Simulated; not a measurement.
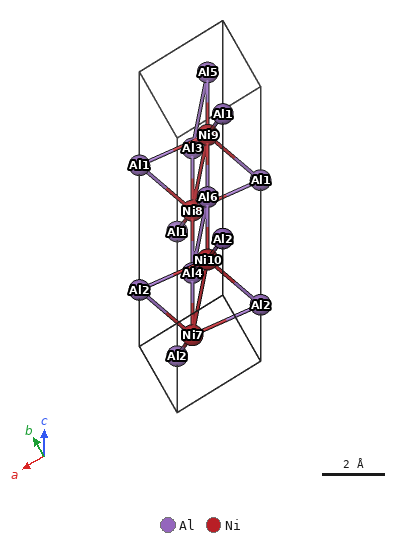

**Figure 1.** The structure (ball-and-stick view of the cell of the calculation, set on other vectors, seen at an oblique angle; atoms are numbered from 1 in the order of the input).

## Al3Ni2: a failed or faulty run and its cure

System: Al3Ni2 (P3m1, 10 atoms in the cell).
Method of run A: DFT, PBE, plane waves, PAW, no spin polarisation.

The structure derives from a Materials Project entry. Some settings of this run were made unusual or wrong on purpose. Text and figures count atoms from 1; the logs count them from 0 in places.

### The input, run A
```yaml
crystal:
  lattice:
    - [-4.0427420968, 0.0, 0.0]
    - [-2.0213710484, -3.5011173567, 0.0]
    - [0.0, 0.0, 10.8107318303]
  atoms:
    - { symbol: Al, position: [0.0, 1.0, 0.3405391214] }
    - { symbol: Al, position: [0.0, 1.0, 0.7942887835] }
    - { symbol: Al, position: [0.3333333333, 0.3333333333, 0.1806450466] }
    - { symbol: Al, position: [0.3333333333, 0.3333333333, 0.6343947087] }
    - { symbol: Al, position: [0.6666666667, 0.6666666667, 0.0466835341] }
    - { symbol: Al, position: [0.6666666667, 0.6666666667, 0.5004331962] }
    - { symbol: Ni, position: [0.3333333333, 0.3333333333, 0.8608014454] }
    - { symbol: Ni, position: [0.3333333333, 0.3333333333, 0.4070517833] }
    - { symbol: Ni, position: [0.6666666667, 0.6666666667, 0.2740264595] }
    - { symbol: Ni, position: [0.6666666667, 0.6666666667, 0.7277761216] }
basis:
  ecutwfc: "50 eV"
kpoints:
  mp_grid: { grid: [13, 13, 5] }
hamiltonian:
  xc: pbe
scf:
  occupations: { method: gaussian, width: 0.15 }
  max_iter: 80
output:
  forces: true
  eigenvalues: true
  stress: true
```

Launched with:
```bash
dft run input.yaml --threads 2 --pin off --max-ram 5120MiB --backend cpu --events-out ev --progress --plain --runs-dir out
```

Hardware: 2 threads of Arm Neoverse V1, 24 GiB of memory available, shared host.

### Output, shortened to warnings, some set-up lines, iterations and results (run A)
```
Warning: basis.ecutwfc = 50 eV is below the records' recommended 420 eV, and the density's cutoff is lower with it unless basis.ecutrho_ratio is high enough to keep the records' density cutoff: compare with a run at a higher cutoff
Basis set: ecut = 50 eV, 127 PW (Γ), exchange–correlation on 20×20×50 points (8 copies of the dense FFT grid, shifted against one another)
Symmetry: 6 space group operations
k-points: 91 of 845 (time reversal used)
Initial density: superposition of atomic densities (neutral atoms: chi_scale 0, normalization atom), corrected by the library's trained network
[...]
SCF iter   1: F=—  HF=-24684.163612 eV  |F-HF|=—  |Δ(HF+E_count)|=         —  Δρ=2.18e0  dr2=6.06e3  ethr=1.77e-3  ⟨swp⟩=1.0  Hψ=11224  notcnv=0
SCF iter   2: F=—  HF=-19816.308050 eV  |F-HF|=—  |Δ(HF+E_count)|=    4.87e3  Δρ=1.92e-1  dr2=1.00e2  ethr=1.77e-3  ⟨swp⟩=12.5  Hψ=32974  notcnv=0  defer=288
SCF iter   3: F=—  HF=-19774.306200 eV  |F-HF|=—  |Δ(HF+E_count)|=    4.20e1  Δρ=5.03e-2  dr2=1.11e1  ethr=1.77e-3  ⟨swp⟩=12.0  Hψ=22847  notcnv=0  defer=290
SCF iter   4: F=—  HF=-19770.627052 eV  |F-HF|=—  |Δ(HF+E_count)|=    3.68e0  Δρ=1.86e-2  dr2=1.74e0  ethr=1.77e-3  ⟨swp⟩=7.6  Hψ=14456  notcnv=0  defer=301
SCF iter   5: F=—  HF=-19770.036370 eV  |F-HF|=—  |Δ(HF+E_count)|=   5.91e-1  Δρ=4.01e-3  dr2=6.83e-2  ethr=1.77e-3  ⟨swp⟩=3.2  Hψ=8342  notcnv=0  defer=282
SCF iter   6: F=—  HF=-19770.011481 eV  |F-HF|=—  |Δ(HF+E_count)|=   2.49e-2  Δρ=7.35e-4  dr2=3.35e-3  ethr=7.59e-5  ⟨swp⟩=3.2  Hψ=8522  notcnv=0  defer=271
SCF iter   7: F=—  HF=-19770.010803 eV  |F-HF|=—  |Δ(HF+E_count)|=   6.78e-4  Δρ=1.43e-4  dr2=1.50e-4  ethr=3.72e-6  ⟨swp⟩=3.0  Hψ=9123  notcnv=0  defer=269
SCF iter   8: F=—  HF=-19770.010788 eV  |F-HF|=—  |Δ(HF+E_count)|=   1.49e-5  Δρ=4.55e-5  dr2=1.23e-5  ethr=1.67e-7  ⟨swp⟩=2.8  Hψ=7561  notcnv=0  defer=269
SCF iter   9: F=—  HF=-19769.859177 eV  |F-HF|=—  |Δ(HF+E_count)|=   1.52e-1  Δρ=1.37e-4  dr2=6.10e-5  ethr=1.37e-8  ⟨swp⟩=5.2  Hψ=13781  notcnv=0  defer=269
SCF iter  10: F=—  HF=-19769.859171 eV  |F-HF|=—  |Δ(HF+E_count)|=   5.40e-6  Δρ=1.17e-4  dr2=4.45e-5  ethr=1.37e-8  ⟨swp⟩=1.0  Hψ=4740  notcnv=0  defer=269
SCF iter  11: F=—  HF=-19769.859160 eV  |F-HF|=—  |Δ(HF+E_count)|=   1.08e-5  Δρ=4.49e-5  dr2=6.51e-6  ethr=1.37e-8  ⟨swp⟩=2.1  Hψ=7379  notcnv=0  defer=269
SCF iter  12: F=—  HF=-19769.859159 eV  |F-HF|=—  |Δ(HF+E_count)|=   1.69e-6  Δρ=1.20e-5  dr2=4.40e-7  ethr=7.24e-9  ⟨swp⟩=2.1  Hψ=6534  notcnv=0  defer=269
SCF iter  13: F=-19769.859159 eV  HF=-19769.859159 eV  |F-HF|=2.89e-8  |Δ(HF+E_count)|=   1.33e-7  Δρ=3.23e-6  dr2=3.64e-8  ethr=1.11e-10  ⟨swp⟩=23.0  Hψ=35993  notcnv=0
SCF 1 converged in 13 iterations: F = -19769.859159 eV  dr2 = 3.64e-8
SCF converged after 13 iterations
Free energy (F): -19769.859159 eV
Harris-Foulkes:  -19769.859159 eV  (|F-HF|=2.89e-8)
Internal energy: -19769.832742 eV  (E = F + TS)
E sigma→0 (E₀):  -19769.845950 eV
Entropy (-TS):   -0.026417 eV (-2.642 meV/atom)
Fermi energy:    24.423507 eV
--- Per-component energies (eV) ---
  E_band       = -2620.348813
  E_kinetic    = 1939.140470
  E_local      = -6423.021856  (includes V_loc(G=0)·N_el)
  E_nonlocal   = -89.150798
  E_hartree    = 1711.488714
  E_xc         = -1065.660428
  E_vxc        = -1249.477142  (∫ρ·V_xc dr)
  E_paw        = -7741.413366  (= ΣΔE_a)
  E_vpaw       = -197.138412  (= ΣTr[D̂ρ^β])
  E_aug_tail   = -23.683091  (compensation charges beyond the density's cutoff)
  E_ewald      = -8077.532386
  E_smearing   = -0.026417  (= −TS)
  E_closure    = -0.000000  (closes the sum)
  Σ components = -19769.859159   (vs F -19769.859159, Δ=0.00e0)
--- Forces (eV/Å), atoms counted from 1 ---
  atom   1  Al     0.00000000     0.00000000     0.36427132
  atom   2  Al    -0.00000000     0.00000000     0.12474560
  atom   3  Al    -0.00000000    -0.00000000   -16.61553019
  atom   4  Al    -0.00000000     0.00000000    -5.54912646
  atom   5  Al     0.00000000     0.00000000   -14.61751128
  atom   6  Al     0.00000000     0.00000000     9.04670476
  atom   7  Ni     0.00000000     0.00000000    25.08274421
  atom   8  Ni    -0.00000000     0.00000000    12.16774909
  atom   9  Ni    -0.00000000     0.00000000    -9.99784520
  atom  10  Ni    -0.00000000     0.00000000    -0.02876499
  max |Σ_I F_I| component: 2.26e-2 eV/Å
--- Stress (GPa, compression-positive) ---
    -4457.893267       0.000000       0.000000
       -0.000000   -4457.893267       0.000000
       -0.000000       0.000000   -4473.896620
  P = ⅓ Tr σ = -4463.2277 GPa (-44632.277 kbar)
```

What should be changed in this input?

This input holds a deliberate fault: a cutoff far too low (`basis.ecutwfc`). The plane-wave basis is far from complete, so energies, forces and above all the stress are wrong. The program still converged, but the numbers can't be taken as results for the intended system. Warnings of the run: the cutoff is below the recommended one.

A run of the same system that converges differs from this input as follows (lines with − go, lines with + come):
```diff
-  ecutwfc: "50 eV"
+  ecutwfc: 420
-  max_iter: 80
```

### Output, shortened to warnings, some set-up lines, iterations and results (run B)
```
Basis set: ecut = 420 eV, 3025 PW (Γ), exchange–correlation on 60×60×150 points (8 copies of the dense FFT grid, shifted against one another)
Symmetry: 6 space group operations
k-points: 91 of 845 (time reversal used)
Initial density: superposition of atomic densities (neutral atoms: chi_scale 0, normalization atom), corrected by the library's trained network
[...]
SCF iter   1: F=—  HF=-26588.016233 eV  |F-HF|=—  |Δ(HF+E_count)|=         —  Δρ=6.53e-3  dr2=2.03e-1  ethr=1.77e-3  ⟨swp⟩=9.5  Hψ=22835  notcnv=0
SCF iter   2: F=—  HF=-26588.012204 eV  |F-HF|=—  |Δ(HF+E_count)|=   4.03e-3  Δρ=3.02e-3  dr2=7.71e-2  ethr=2.26e-4  ⟨swp⟩=1.0  Hψ=5824  notcnv=0
SCF iter   3: F=—  HF=-26588.008463 eV  |F-HF|=—  |Δ(HF+E_count)|=   3.74e-3  Δρ=2.15e-3  dr2=1.29e-2  ethr=8.56e-5  ⟨swp⟩=1.0  Hψ=4686  notcnv=0
SCF iter   4: F=—  HF=-26588.007586 eV  |F-HF|=—  |Δ(HF+E_count)|=   8.78e-4  Δρ=4.31e-4  dr2=1.24e-3  ethr=1.43e-5  ⟨swp⟩=1.0  Hψ=4725  notcnv=0
SCF iter   5: F=—  HF=-26588.007488 eV  |F-HF|=—  |Δ(HF+E_count)|=   9.77e-5  Δρ=1.47e-4  dr2=6.92e-5  ethr=1.38e-6  ⟨swp⟩=1.1  Hψ=4717  notcnv=0
SCF iter   6: F=—  HF=-26588.007532 eV  |F-HF|=—  |Δ(HF+E_count)|=   4.43e-5  Δρ=8.74e-5  dr2=1.12e-5  ethr=7.68e-8  ⟨swp⟩=2.1  Hψ=6812  notcnv=0
SCF iter   7: F=—  HF=-26588.007532 eV  |F-HF|=—  |Δ(HF+E_count)|=   6.58e-8  Δρ=5.98e-5  dr2=3.98e-6  ethr=1.25e-8  ⟨swp⟩=2.2  Hψ=6998  notcnv=0
SCF iter   8: F=—  HF=-26588.007532 eV  |F-HF|=—  |Δ(HF+E_count)|=   2.45e-7  Δρ=1.73e-5  dr2=4.39e-7  ethr=4.42e-9  ⟨swp⟩=2.1  Hψ=6431  notcnv=0
SCF iter   9: F=-26588.007532 eV  HF=-26588.007532 eV  |F-HF|=3.35e-8  |Δ(HF+E_count)|=   8.27e-9  Δρ=6.00e-6  dr2=5.42e-8  ethr=1.11e-10  ⟨swp⟩=9.9  Hψ=22985  notcnv=0
SCF 1 converged in 9 iterations: F = -26588.007532 eV  dr2 = 5.42e-8
SCF converged after 9 iterations
Free energy (F): -26588.007532 eV
Harris-Foulkes:  -26588.007532 eV  (|F-HF|=3.35e-8)
Internal energy: -26587.965757 eV  (E = F + TS)
E sigma→0 (E₀):  -26587.986645 eV
Entropy (-TS):   -0.041774 eV (-4.177 meV/atom)
Fermi energy:    9.755731 eV
--- Per-component energies (eV) ---
  E_band       = -1649.054710
  E_kinetic    = 1274.903413
  E_local      = -22185.389307  (includes V_loc(G=0)·N_el)
  E_nonlocal   = 2606.451523
  E_hartree    = 9703.201423
  E_xc         = -578.042872
  E_vxc        = -611.698756  (∫ρ·V_xc dr)
  E_paw        = -9331.559551  (= ΣΔE_a)
  E_vpaw       = -2139.740400  (= ΣTr[D̂ρ^β])
  E_aug_tail   = 0.001999  (compensation charges beyond the density's cutoff)
  E_ewald      = -8077.532386
  E_smearing   = -0.041774  (= −TS)
  E_closure    = 0.000000  (closes the sum)
  Σ components = -26588.007532   (vs F -26588.007532, Δ=0.00e0)
--- Forces (eV/Å), atoms counted from 1 ---
  atom   1  Al     0.00000000     0.00000000     0.07244407
  atom   2  Al     0.00000000     0.00000000     0.38453874
  atom   3  Al    -0.00000000     0.00000000    -0.10444227
  atom   4  Al    -0.00000000     0.00000000     0.24655999
  atom   5  Al     0.00000000     0.00000000    -1.60152922
  atom   6  Al     0.00000000     0.00000000     0.15496530
  atom   7  Ni     0.00000000     0.00000000     1.05589817
  atom   8  Ni     0.00000000     0.00000000    -0.05229324
  atom   9  Ni    -0.00000000     0.00000000    -0.57687601
  atom  10  Ni    -0.00000000     0.00000000     0.42073919
  max |Σ_I F_I| component: 4.71e-6 eV/Å
--- Stress (GPa, compression-positive) ---
       -2.117212       0.000000      -0.000000
        0.000000      -2.117212      -0.000000
       -0.000000       0.000000      -9.096943
  P = ⅓ Tr σ = -4.4438 GPa (-44.438 kbar)
```

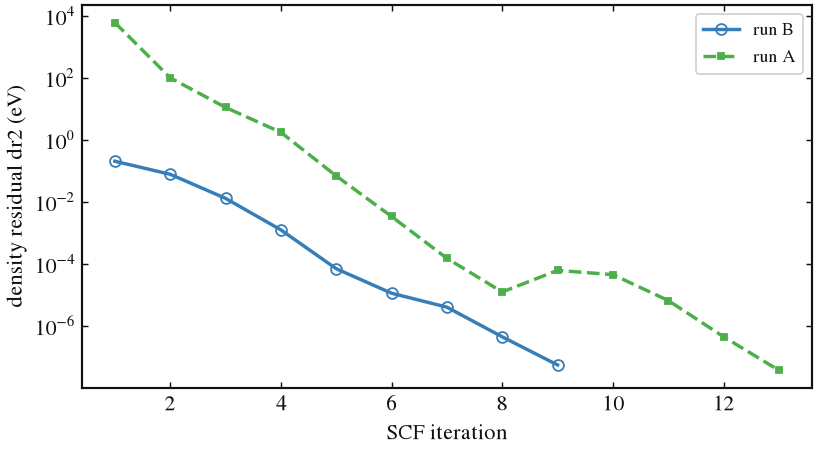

**Figure 2.** Convergence of the two runs: density residual dr2 against the SCF iteration. Run B takes 9 iterations in all, and run A takes 13.

### The two runs side by side

| quantity | run A | run B |
| --- | --- | --- |
| outcome | converged | converged |
| free energy per atom (eV) | −1976.9859 | −2658.8008 |
| energy per atom, smearing taken to zero (eV) | −1976.9846 | −2658.7987 |
| gap on the mesh (eV) | 0.00 | 0.00 |
| pressure (GPa) | −4463.23 | −4.44 |
| largest force (eV/Å) | 25.083 | 1.602 |
| SCF iterations | 13 | 9 |
| irreducible k-points | 91 | 91 |
| plane waves at Γ | 127 | 3025 |
| wall time (shared host) | 9.5 s | 40 s |

The free energy of run B is 681814.8 meV per atom lower, which comes mainly from the change of cutoff or grids; a solver setting shouldn't move a converged energy. The pressure goes from −4463.23 to −4.44 GPa. The largest force goes from 25.083 to 1.602 eV/Å. More plane waves can only lower the energy of a fixed Hamiltonian, so the higher cutoff gives the lower value. The lower cutoff gives the lower pressure, as an incomplete plane-wave basis does (Pulay stress). The SCF takes 9 iterations against 13. The plane waves at Γ go from 127 to 3025. On the same kind of shared host run B took about 4.2 times as long.

Notes on run B: The run has no spin polarisation, so a magnetic state may lie lower.
